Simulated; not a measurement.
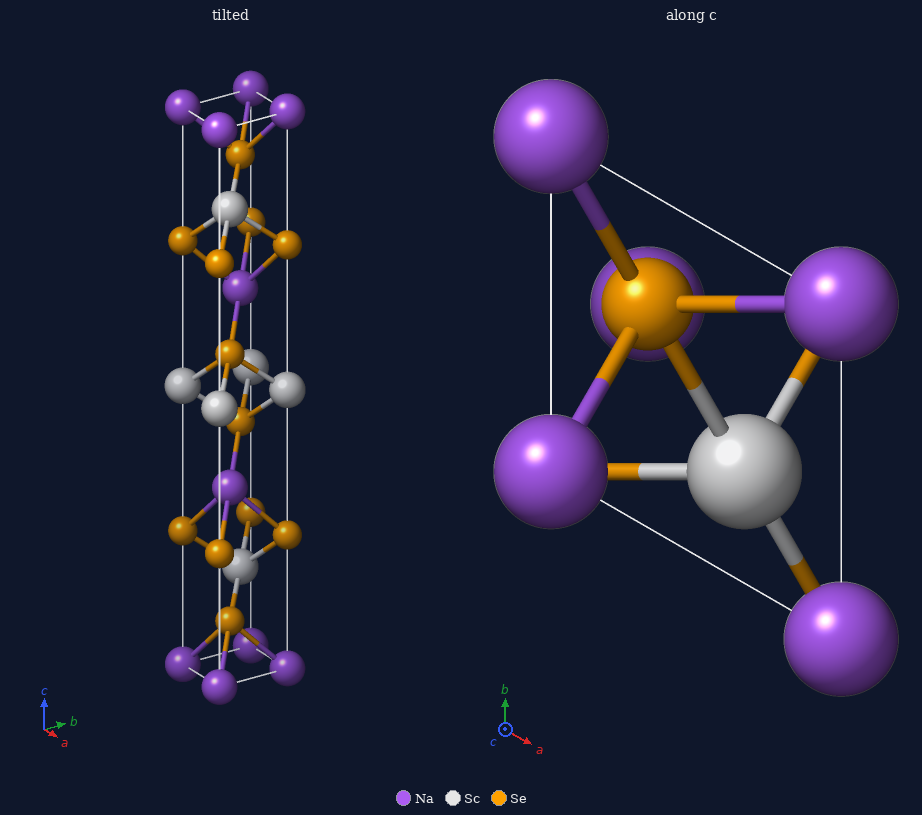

Shown here is a ball-and-stick view of the crystal, taken slightly off an axis and along the c axis. The lines enclose the conventional unit cell; boundary atoms appear with their images.

Cell: a = 3.84 Å, b = 3.84 Å, c = 20.71 Å, α = 90.00°, β = 90.00°, γ = 120.00°.

The bonds drawn are Na–Se up to 3.71 Å, Sc–Se up to 3.38 Å (cut-off distances).

Formula?

NaScSe2. The cell holds 3 Na, 3 Sc, 6 Se, counting shared atoms by their share.

What lattice type does the structure have?

Rhombohedral (trigonal R) lattice; the crystal system is trigonal.

Which space group does it belong to?

R-3m (No. 166), with Na on 3a, Sc on 3b and Se on 6c.

Is the bonded network molecular, chain-like, layered or three-dimensional?

With all bonds counted the structure is a three-dimensional framework. Leaving out the bonds to Na, what remains is ScSe2 layers parallel to (001).

Starting structure: a structure as deposited in the Crystallography Open Database. The cell was then strained or its atoms displaced on purpose. It was run through an electronic-structure code as a DFT input.

Time and hardware: the run behind this (4 atoms in its input) took 5.9 s on one thread of Intel Xeon Platinum 8488C (Sapphire Rapids), with a peak memory of 0.5 GiB. The host was shared, so the time is rough. The program was a development build.
